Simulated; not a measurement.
# SiNi₃Mo₂: what the fields show

```cif
data_structure
_symmetry_space_group_name_H-M 'P 1'
_symmetry_Int_Tables_number 1
_cell_length_a 4.7514
_cell_length_b 4.7514
_cell_length_c 7.5385
_cell_angle_alpha 90.000
_cell_angle_beta 90.000
_cell_angle_gamma 120.000
_cell_volume 147.39
loop_
_atom_site_label
_atom_site_type_symbol
_atom_site_fract_x
_atom_site_fract_y
_atom_site_fract_z
_atom_site_occupancy
Si1 Si 0.00000 0.00000 0.00000 1
Si2 Si 0.00000 0.00000 0.50000 1
Ni1 Ni 0.16946 0.33891 0.75000 1
Ni2 Ni 0.66109 0.83054 0.75000 1
Ni3 Ni 0.16946 0.83054 0.75000 1
Ni4 Ni 0.83054 0.66109 0.25000 1
Ni5 Ni 0.33891 0.16946 0.25000 1
Ni6 Ni 0.83054 0.16946 0.25000 1
Mo1 Mo 0.66667 0.33333 0.93523 1
Mo2 Mo 0.33333 0.66667 0.06477 1
Mo3 Mo 0.33333 0.66667 0.43523 1
Mo4 Mo 0.66667 0.33333 0.56477 1
```

Space group P6₃/mmc; a structure taken from a database or generated by program, which may or may not match a known phase; computed without spin polarisation.

Method: DFT PBE, scalar-relativistic, plane waves, PAW.

In a PAW calculation such maps are meaningful between the atoms, not at the nuclei.

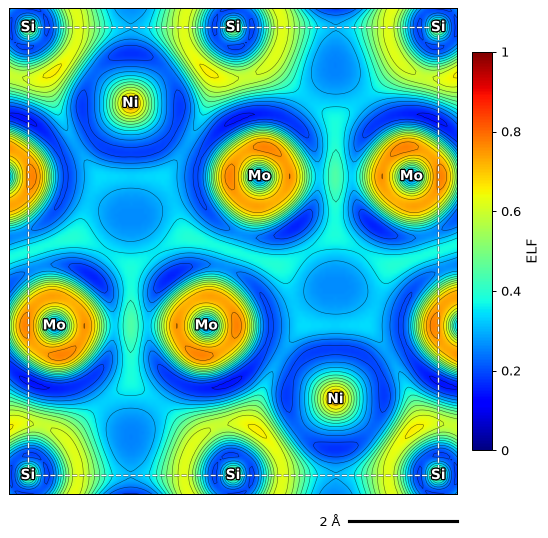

Figure 1. Electron localisation function on the (110) plane of the conventional cell.

Q: What does the map show?

A:
- Atoms in the plane: Si, Ni and Mo.
- Si–Ni (2.34 Å): the ELF peaks at about 0.65 in the valence shell of Si, 0.9 Å from its nucleus, and is about 0.45 at the midpoint.
- Ni–Mo (2.73 Å): the ELF is about 0.25 at the midpoint: no localised pair shows between them.
- Si–Mo (2.79 Å): the ELF peaks at about 0.60 in the valence shell of Si, 0.9 Å from its nucleus, and drops to about 0.15 between the two atoms; no localised pair shows between them.
- Mo–Mo (2.79 Å): the ELF is about 0.45 at the midpoint.
- The features right at Ni and Mo lie inside the PAW spheres, where the map follows smoothed inner orbitals and isn't to be read closely.

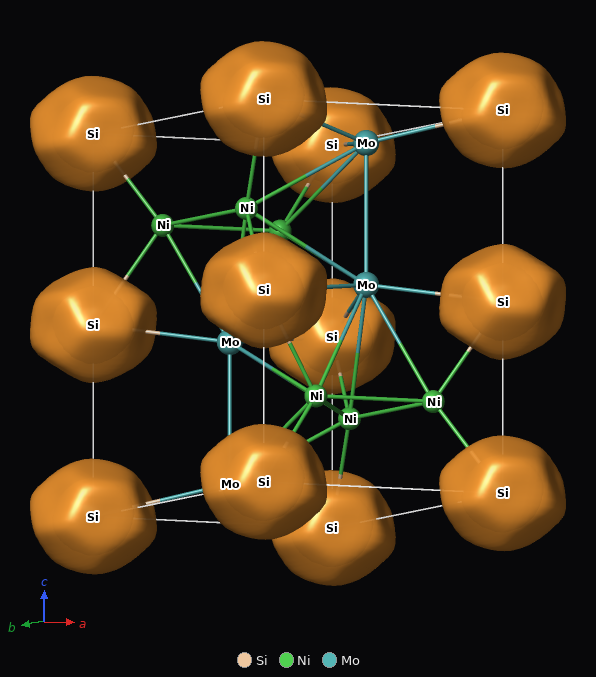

Figure 2. Isosurface of the ELF at 0.55 (orange), seen at an oblique angle. Only the valence region is drawn (cores and ρ < 0.01 e/Å³ removed). Sticks mark near contacts.

Q: Describe the localisation domains.

A: The ELF exceeds this value in two regions wrapped around Si (the valence shell of each), counted in one cell of 12 atoms. Any copies at cell faces, edges or corners count once.


Ni–Ni (2.34 Å): the ELF is about 0.25 at the midpoint: no localised pair shows between them.

Q: Metal or insulator at this level of theory?

A: It is metallic or semimetallic at this level of theory: no gap opens.

The PBE cell relaxation behind this (12 atoms in its input) took 97 s (wall time) on 4 threads of Arm Neoverse V2, with a peak memory of 1.2 GiB. The command was `dft run input.yaml --threads 4 --pin off --max-ram 8192MiB --backend cpu --events-out ev --progress --plain --runs-dir out`. The host was shared, and the program was a development build.
